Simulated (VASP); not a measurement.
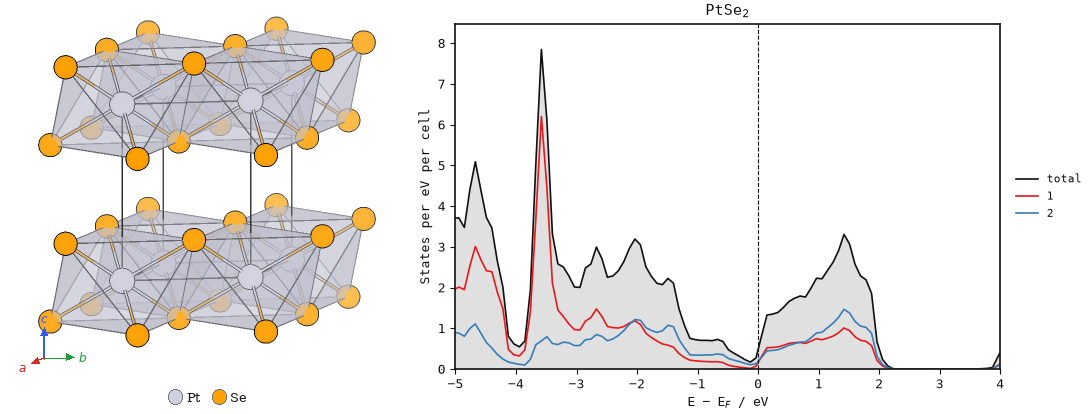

Density of states, beside the structure. Energies are counted from the Fermi level. The partial curves are projected inside the PAW spheres; the rest of the total lies in parts that aren't drawn and between the spheres.

Calculation on CdI2-type PtSe₂, space group P-3m1 (No. 164), 3 atoms in the cell; a = 3.724 Å, c = 5.062 Å (hexagonal axes).

Level of theory: PBE, VASP PAW PBE potentials, release 64 (Pt, Se), no spin polarisation, no spin-orbit coupling, 8×8×5 k mesh in the self-consistent step, 520 eV cutoff, Gaussian smearing of 0.02 eV; code VASP.

**The numbered curves are projections. Which is which? The candidates: Pt, Se.**

1 is Pt; 2 is Se.

**What is the density of states at the Fermi level?**

It is a metal. The density of states is about 0.54 per eV and cell at the Fermi level (mean within 0.1 eV) and changes fast nearby: within 0.3 eV it runs from 0.17 to 1.4 per eV and cell.

The density of states was taken on a 12×12×8 mesh with the tetrahedron method. Spin-orbit coupling is left out, which matters for Pt and Se.

Time and hardware: the VASP run behind this (3 atoms in its input) took 94 s of wall time on one MPI rank of Intel Xeon Platinum 8488C (Sapphire Rapids). Launch command: `mpirun -np 1 vasp_std > vasp.out`. The host was shared with other jobs.
